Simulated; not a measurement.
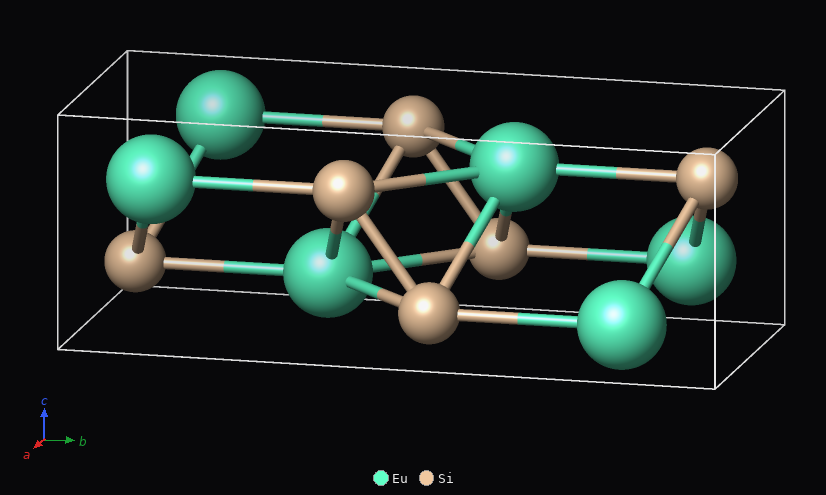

The figure gives a ball-and-stick picture of the atoms, viewed slightly off an axis. The edges of the conventional unit cell are marked.

Question: Work out the formula from the picture.

Answer: EuSi. The cell holds 4 Eu, 4 Si, counting shared atoms by their share.

Question: State the lattice type.

Answer: Base-centred orthorhombic.

Question: Which of the 230 space groups is it?

Answer: Cmcm (No. 63), with Eu on 4c and Si on 4c.

Question: How far does the bonding extend?

Answer: The bonds build a three-dimensional framework.

The initial geometry was a structure listed in the Materials Project. Earlier steps of the study, as a rule a relaxation of our own, may have changed the cell and positions, so they can lie some per cent off the listed ones. The program was used for an electronic-structure calculation on it.

The run behind this (4 atoms in its input) took 30 s on 2 threads of Arm Neoverse V1, with a peak memory of 0.62 GiB. The host was shared, so the time is rough. The program was a development build.
